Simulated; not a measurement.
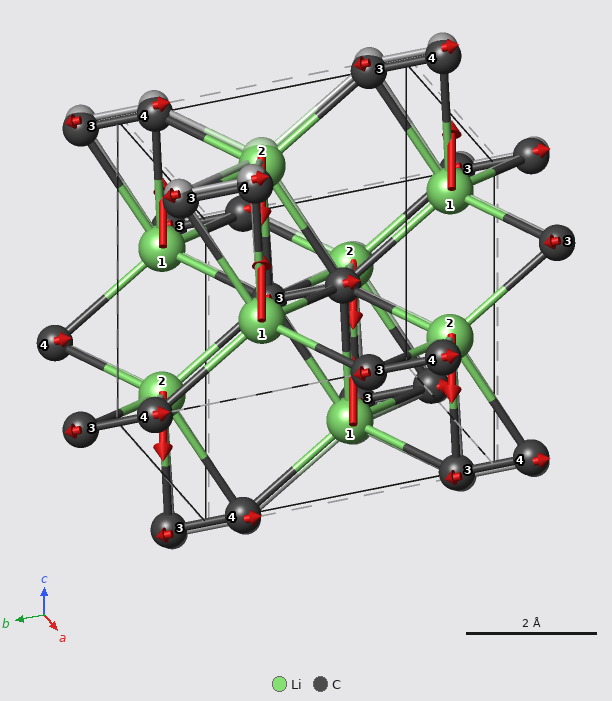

A symmetric starting cell of LiC, drawn pale, and a changed version of it, drawn solid. The red arrows show how the atoms are displaced (without the part that the change of the cell carries along), magnified 30 times. Besides, the cell is strained by −0.2 % along b, −2.6 % along c, −3.8 % along a (volume −6.5 %). The picture is a ball-and-stick view of the conventional cell (2 times the calculation's cell), seen from a free direction. Lengths and directions refer to the drawn axes.

Computed with an electronic-structure code, DFT PBEsol, scalar-relativistic, plane waves, PAW. Set-up: plane-wave cutoff 420 eV; k-point mesh 8 × 8 × 8; occupations gaussian; smearing width 0.02 eV; no spin polarisation.

**Describe the displacements and the computed response.**

Atoms are displaced by up to 0.04 Å (root mean square over those that move 0.03 Å) relative to the cell: C4 0.01 Å along −b, Li1 0.04 Å along +c. No relaxation follows. The starting cell wasn't computed here and needn't be at equilibrium, so pressure and forces aren't due to the change alone. Among the bonded contacts that change: C–Li 2.402 → 2.305 Å, C–C 1.226 → 1.242 Å, C–Li 2.212 → 2.205 Å. The space group stays Immm (No. 71). The pressure is 2.1 GPa (not all of it need come from the change, since the unchanged cell can be under pressure at this level too). The principal stresses (compression positive) are 4.5 GPa along b, 1.7 GPa along a, 0.3 GPa along c. The largest forces, 1.3 eV/Å, act on C3 and C4; on C4 it points along −b. The forces have little in common with the displacements (cosine 0.08).

Run time: the PBEsol single point behind this (4 atoms in its input) took 5.5 s (wall time) on one thread (processor not recorded). The command was `dft run input.yaml --threads 1 --pin off --max-ram 1331MiB --backend cpu --events-out ev --progress --plain --runs-dir out`. The program was a development build.
